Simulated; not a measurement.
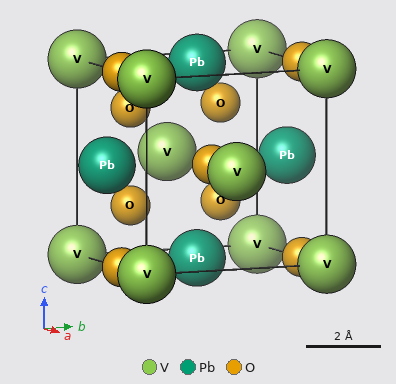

We look at a spheres-only model of the crystal slightly off an axis. One cell (the run's own, in a reduced setting) is framed, with atoms on its boundary repeated.

```
CELL_PARAMETERS angstrom
0.00000 0.00000 -4.68432
-3.81146 -3.81146 0.00000
-3.81146 3.81146 0.00000
ATOMIC_POSITIONS crystal
V 0.00000 0.00000 0.00000
V 0.00000 0.50000 0.50000
Pb 0.42920 0.00000 0.50000
Pb 0.42920 0.50000 0.00000
O 0.11940 0.75000 0.75000
O 0.11940 0.25000 0.25000
O 0.11940 0.75000 0.25000
O 0.11940 0.25000 0.75000
O 0.64200 0.00000 0.00000
O 0.64200 0.50000 0.50000
```

Electronic-structure method: DFT, PAW plane waves, r2SCAN. Parameters: a basis cut at 500 eV, k-points about 0.27 Å⁻¹ apart, Fermi-Dirac smearing of 0.12 eV, collinear spins.

**Predict the magnetic state of this cell.**

In the lowest state found: antiferromagnetic (within this cell). Site moments: 1 V +0.7 μB and 1 V −0.7 μB. The net spin moment of the whole cell is 0.0 μB.

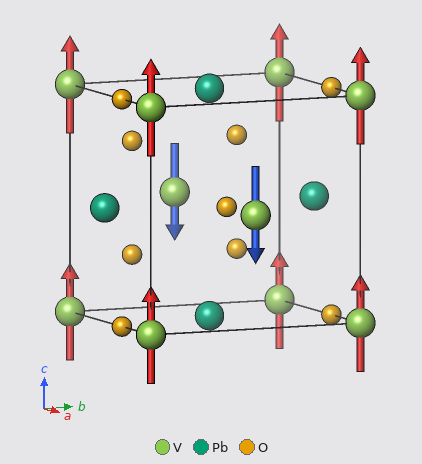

Arrows are the site magnetic moments above 0.25 μB (those induced on non-metal atoms are left out); longer means larger, and red and blue are up and down (without spin-orbit coupling the axis itself is arbitrary).

The model is a measured structure from the Crystallography Open Database, scaled to 100.9 % of the listed volume; its atoms and cell weren't optimised. It was the input of a calculation with the program.

At this level of theory the cell isn't at rest (force components up to 1.2 eV/Å), so its distances can differ from those at equilibrium, the more so the softer the solid, and its magnetic state may change on relaxation.

Cost: the run behind this (10 atoms in its input) took 65 s (wall time) on 2 threads (processor not recorded). The program was a development build.
